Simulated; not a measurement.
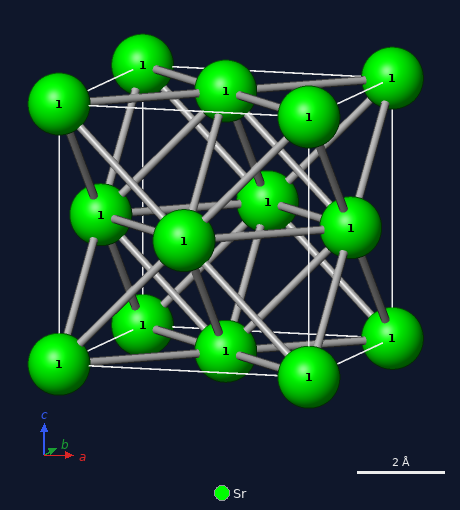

Reference structure: a symmetric starting cell of Sr. The picture is a ball-and-stick view of the conventional cell (4 times the calculation's cell), seen slightly off an axis. Lengths and directions refer to the drawn axes.

The calculation used DFT PBEsol, scalar-relativistic, plane waves, PAW. Settings: plane-wave cutoff 420 eV; k-point mesh 10 × 10 × 10; occupations gaussian; smearing width 0.05 eV; no spin polarisation.

The variant: All lengths are scaled by +2.5 % (volume +7.8 %), the atoms keeping their fractional coordinates. No relaxation follows. The starting cell wasn't computed here and needn't be at equilibrium, so the pressure needn't be due to the change alone.

The input:
```yaml
crystal:
  lattice:
    - [0.0, 3.1197778075, 3.1197778075]
    - [3.1197778075, 0.0, 3.1197778075]
    - [3.1197778075, 3.1197778075, 0.0]
  atoms:
    - { symbol: Sr, position: [0.0, 0.0, 0.0] }
basis:
  ecutwfc: 420
kpoints:
  mp_grid: { grid: [10, 10, 10] }
hamiltonian:
  xc: pbesol
scf:
  occupations: { method: gaussian, width: 0.05 }
output:
  forces: true
  stress: true
  eigenvalues: true
```

Run as
```bash
dft run input.yaml --threads 1 --pin off --max-ram 1331MiB --backend cpu --events-out ev --progress --plain --runs-dir out
```

> What does the calculation give for the changed structure?

The pressure is −1.5 GPa (not all of it need come from the change, since the unchanged cell can be under pressure at this level too). All forces vanish by symmetry. Among the bonded contacts that change: Sr–Sr 4.303 → 4.412 Å. The space group stays Fm-3m (No. 225).

Drawn alike, the variant:

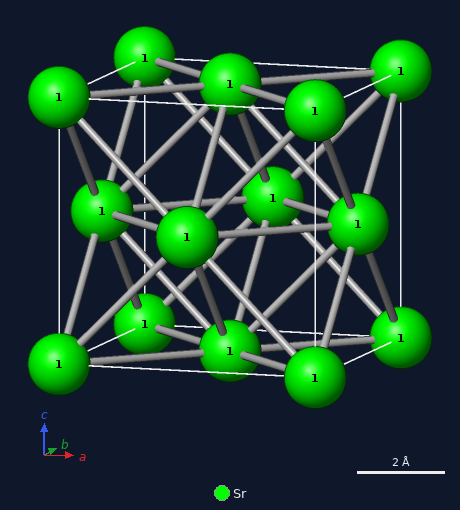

The PBEsol single point behind this needed 3.2 s (wall time) on one thread (processor not recorded). The program was a development build.
